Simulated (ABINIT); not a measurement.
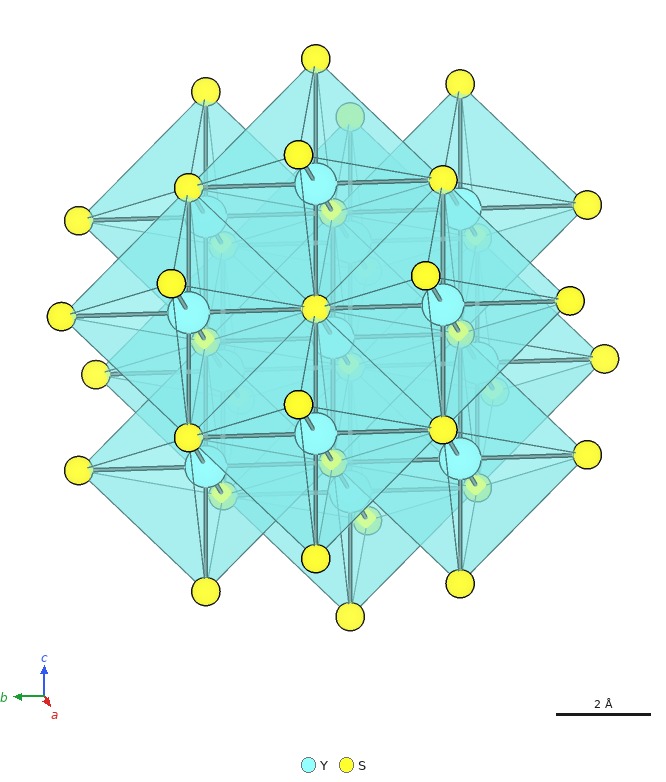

*The structure as given in the input (polyhedral view of the cell 4 times as large as that of the calculation, set on its symmetry axes, seen at an oblique angle; polyhedra are completed across the faces of the cell). An atom can appear more than once, as a periodic image.*

## Positron calculation, with input and output: YS (part 1 of 2)

System: YS (Fm-3m, 2 atoms in the cell).
Method: Kohn-Sham DFT of a periodic cell, LDA, JTH PAW LDA v2.0, no spin polarisation (ABINIT 10.8.3).

The structure derives from an entry of the Crystallography Open Database.

## The program's output
```
.Version 10.8.3 of ABINIT
 DATASET    1 : space group Fm -3 m (#225); Bravais cF (face-center cubic)
================================================================================
 Values of the parameters that define the memory need for DATASET  1.
     intxc =       0    ionmov =       0      iscf =      17    lmnmax =      18
     lnmax =       6     mgfft =      27  mpssoang =       3    mqgrid =    3001
     natom =       2  nloc_mem =       2    nspden =       1   nspinor =       1
    nsppol =       1      nsym =      48    n1xccc =       1    ntypat =       2
    occopt =       3   xclevel =       1
       mpw =         786          nfft =       19683          nkpt =          16
 PAW method is used; the additional fine FFT grid is defined by:
   mgfftf=        40    nfftf =     64000
================================================================================
================================================================================

 DATASET    2 : space group Fm -3 m (#225); Bravais cF (face-center cubic)
================================================================================
 Values of the parameters that define the memory need for DATASET  2.
     intxc =       0    ionmov =       0      iscf =      17    lmnmax =      18
     lnmax =       6     mgfft =      27  mpssoang =       3    mqgrid =    3001
     natom =       2  nloc_mem =       2    nspden =       1   nspinor =       1
    nsppol =       1      nsym =      48    n1xccc =       1    ntypat =       2
    occopt =       2   xclevel =       1
       mpw =         375          nfft =       19683          nkpt =           1
 PAW method is used; the additional fine FFT grid is defined by:
   mgfftf=        40    nfftf =     64000
================================================================================
================================================================================

--------------------------------------------------------------------------------
------------- Echo of variables that govern the present computation ------------
--------------------------------------------------------------------------------
 -outvars: echo values of preprocessed input variables --------
            acell      1.0000000000E+00  1.0000000000E+00  1.0000000000E+00 Bohr
              amu      8.89058500E+01  3.20660000E+01
             ecut      1.50000000E+01 Hartree
           getden1          0
           getden2          1
              ixc           7
      ixcpositron1          1
      ixcpositron2         11
           jdtset        1    2
           kptopt1          1
           kptopt2          0
         kptrlatt        6    0    0      0    6    0      0    0    6
          kptrlen1     4.39940378E+01
          kptrlen2     3.00000000E+01
            natom           2
            nband1         13
            nband2          1
           ndtset           2
            ngfft          27      27      27
          ngfftdg          40      40      40
             nkpt1         16
             nkpt2          1
            nline1          4
            nline2         10
           nnsclo1          0
           nnsclo2          2
            nstep          80
             nsym          48
           ntypat           2
           occopt1          3
           occopt2          2
        optforces1          2
        optforces2          0
        optstress1          1
        optstress2          0
        pawecutdg      3.00000000E+01 Hartree
         positron1          0
         positron2          1
           prtden1          1
           prtden2          0
        prtebands           0
           prteig           0
            prtwf           0
            rprim      0.0000000000E+00  5.1847470818E+00  5.1847470818E+00
                       5.1847470818E+00  0.0000000000E+00  5.1847470818E+00
                       5.1847470818E+00  5.1847470818E+00  0.0000000000E+00
           shiftk1     0.00000000E+00  0.00000000E+00  0.00000000E+00
           shiftk2     5.00000000E-01  5.00000000E-01  5.00000000E-01
          spgroup         225
           toldfe1     0.00000000E+00 Hartree
           toldfe2     1.00000000E-07 Hartree
           tolvrs1     1.00000000E-10
           tolvrs2     0.00000000E+00
           tsmear1     1.83746611E-03 Hartree
           tsmear2     1.00000000E-02 Hartree
            typat      1  2
           useylm           1
           xangst      2.7436499981E+00  2.7436499981E+00  2.7436499981E+00
                       0.0000000000E+00  0.0000000000E+00  0.0000000000E+00
            xcart      5.1847470818E+00  5.1847470818E+00  5.1847470818E+00
                       0.0000000000E+00  0.0000000000E+00  0.0000000000E+00
             xred      5.0000000000E-01  5.0000000000E-01  5.0000000000E-01
                       0.0000000000E+00  0.0000000000E+00  0.0000000000E+00
            znucl       39.00000   16.00000

================================================================================

 chkinp: Checking input parameters for consistency, jdtset=   1.

 chkinp: Checking input parameters for consistency, jdtset=   2.

================================================================================
== DATASET  1 ==================================================================

--- !DatasetInfo
iteration_state: {dtset: 1, }
dimensions: {natom: 2, nkpt: 16, mband: 13, nsppol: 1, nspinor: 1, nspden: 1, mpw: 786, }
cutoff_energies: {ecut:  15.0, pawecutdg:  30.0, }
electrons: {nelect:   1.70000000E+01, charge:   0.00000000E+00, occopt:   3.00000000E+00, tsmear:   1.83746611E-03, }
meta: {optdriver: 0, ionmov: 0, optcell: 0, iscf: 17, paral_kgb: 0, }
...

 Exchange-correlation functional for the present dataset will be:
  LDA: Perdew-Wang 92 LSD fit to Ceperley-Alder data - ixc=7
  J.P.Perdew and Y.Wang, PRB 45, 13244 (1992)

 Real(R)+Recip(G) space primitive vectors, cartesian coordinates (Bohr,Bohr^-1):
 R(1)=  0.0000000  5.1847471  5.1847471  G(1)= -0.0964367  0.0964367  0.0964367
 R(2)=  5.1847471  0.0000000  5.1847471  G(2)=  0.0964367 -0.0964367  0.0964367
 R(3)=  5.1847471  5.1847471  0.0000000  G(3)=  0.0964367  0.0964367 -0.0964367
 Unit cell volume ucvol=  2.7874862E+02 bohr^3
 Angles (23,13,12)=  6.00000000E+01  6.00000000E+01  6.00000000E+01 degrees

 Coarse grid specifications (used for wave-functions):

 getcut: wavevector=  0.0000  0.0000  0.0000  ngfft=  27  27  27
         ecut(hartree)=     15.000   => boxcut(ratio)=   2.03686

 Fine grid specifications (used for densities):

 getcut: wavevector=  0.0000  0.0000  0.0000  ngfft=  40  40  40
         ecut(hartree)=     30.000   => boxcut(ratio)=   2.21254

 getcut : COMMENT -
  Note that boxcut > 2.2 ; recall that boxcut=Gcut(box)/Gcut(sphere) = 2
  is sufficient for exact treatment of convolution.
  Such a large boxcut is a waste : you could raise ecut
  e.g. ecut=   36.715090 Hartrees makes boxcut=2

--- Pseudopotential description ------------------------------------------------
- pspini: atom type   1  psp file is ./Y.LDA_PW-JTH.xml
 Pseudopotential format is: paw10
 basis_size (lnmax)=  6 (lmn_size= 18), orbitals=   0   0   1   1   2   2
 Spheres core radius: rc_sph= 2.22006614
 Shapefunction is BESSEL type: shapef(r,l)=aa(1,l)*jl(q(1,l)*r)+aa(2,l)*jl(q(2,l)*r)
 Radius for shape functions =  1.86063522
 Compensation charge density is not taken into account in XC energy/potential

- pspini: atom type   2  psp file is ./S.LDA_PW-JTH.xml
 Pseudopotential format is: paw10
 basis_size (lnmax)=  4 (lmn_size=  8), orbitals=   0   0   1   1
 Spheres core radius: rc_sph= 1.90380259
 Shapefunction is SIN type: shapef(r)=[sin(pi*r/rshp)/(pi*r/rshp)]**2
 Radius for shape functions =  1.40128485
 Compensation charge density is not taken into account in XC energy/potential

   3.02521315E+02                                ecore*ucvol(ha*bohr**3)
--------------------------------------------------------------------------------

================================================================================

--- !BeginCycle
iteration_state: {dtset: 1, }
solver: {iscf: 17, nstep: 80, nline: 4, wfoptalg: 10, }
tolerances: {tolvrs: 1.00E-10, }
...

     iter   Etot(hartree)      deltaE(h)  residm     nres2
 ETOT  1  -49.299849068089    -4.930E+01 1.888E-01 1.407E+00
 ETOT  2  -49.389978427534    -9.013E-02 3.150E-02 2.174E-01
 ETOT  3  -49.389157293376     8.211E-04 9.102E-04 3.311E-02
 ETOT  4  -49.389126586440     3.071E-05 3.442E-04 3.266E-03
 ETOT  5  -49.389122056021     4.530E-06 9.654E-05 1.854E-04
 ETOT  6  -49.389122178837    -1.228E-07 1.958E-04 2.187E-05
 ETOT  7  -49.389122115818     6.302E-08 1.514E-04 4.298E-07
 ETOT  8  -49.389122117909    -2.091E-09 2.913E-04 5.213E-08
 ETOT  9  -49.389122117602     3.071E-10 2.111E-04 5.481E-10
 ETOT 10  -49.389122117603    -7.887E-13 3.489E-04 3.903E-11

 At SCF step   10       nres2   =  3.90E-11 < tolvrs=  1.00E-10 =>converged.

 Cartesian components of stress tensor (hartree/bohr^3)
  sigma(1 1)=  1.45075376E-04  sigma(3 2)=  0.00000000E+00
  sigma(2 2)=  1.45075376E-04  sigma(3 1)=  0.00000000E+00
  sigma(3 3)=  1.45075376E-04  sigma(2 1)=  0.00000000E+00

--- !ResultsGS
iteration_state: {dtset: 1, }
comment   : Summary of ground state results
lattice_vectors:
- [  0.0000000,   5.1847471,   5.1847471, ]
- [  5.1847471,   0.0000000,   5.1847471, ]
- [  5.1847471,   5.1847471,   0.0000000, ]
lattice_lengths: [   7.33234,    7.33234,    7.33234, ]
lattice_angles: [ 60.000,  60.000,  60.000, ] # degrees, (23, 13, 12)
lattice_volume:   2.7874862E+02
convergence: {deltae: -7.887E-13, res2:  3.903E-11, residm:  3.489E-04, diffor: null, }
etotal    :  -4.93891221E+01
entropy   :   0.00000000E+00
fermie    :   3.89258496E-01
cartesian_stress_tensor: # hartree/bohr^3
- [  1.45075376E-04,   0.00000000E+00,   0.00000000E+00, ]
- [  0.00000000E+00,   1.45075376E-04,   0.00000000E+00, ]
- [  0.00000000E+00,   0.00000000E+00,   1.45075376E-04, ]
pressure_GPa:  -4.2683E+00
xred      :
- [  5.0000E-01,   5.0000E-01,   5.0000E-01,  Y]
- [  0.0000E+00,   0.0000E+00,   0.0000E+00,  S]
cartesian_forces: # hartree/bohr
- [ -0.00000000E+00,  -0.00000000E+00,  -0.00000000E+00, ]
- [ -0.00000000E+00,  -0.00000000E+00,  -0.00000000E+00, ]
force_length_stats: {min:   0.00000000E+00, max:   0.00000000E+00, mean:   0.00000000E+00, }
...

 Integrated electronic density in atomic spheres:
 ------------------------------------------------
 Atom  Sphere_radius  Integrated_density
    1        2.22007          8.10747978
    2        1.90380          3.62438361

================================================================================

 ----iterations are completed or convergence reached----

 Mean square residual over all n,k,spin=   18.420E-07; max=  34.894E-05
 reduced coordinates (array xred) for    2 atoms
       0.500000000000      0.500000000000      0.500000000000
       0.000000000000      0.000000000000      0.000000000000
 rms dE/dt=  0.0000E+00; max dE/dt=  0.0000E+00; dE/dt below (all hartree)
    1       0.000000000000      0.000000000000      0.000000000000
    2       0.000000000000      0.000000000000      0.000000000000

 cartesian coordinates (angstrom) at end:
    1      2.74364999812307     2.74364999812307     2.74364999812307
    2      0.00000000000000     0.00000000000000     0.00000000000000

 cartesian forces (hartree/bohr) at end:
    1     -0.00000000000000    -0.00000000000000    -0.00000000000000
    2     -0.00000000000000    -0.00000000000000    -0.00000000000000
 frms,max,avg= 0.0000000E+00 0.0000000E+00   0.000E+00  0.000E+00  0.000E+00 h/b
```

Timing: the ABINIT run behind this (2 atoms in its input) took 8.7 s of wall time on one thread of Intel Xeon Platinum 8259CL (Skylake/Cascade Lake). Command: `abinit run.abi > log 2>&1`. The host was shared with other jobs.
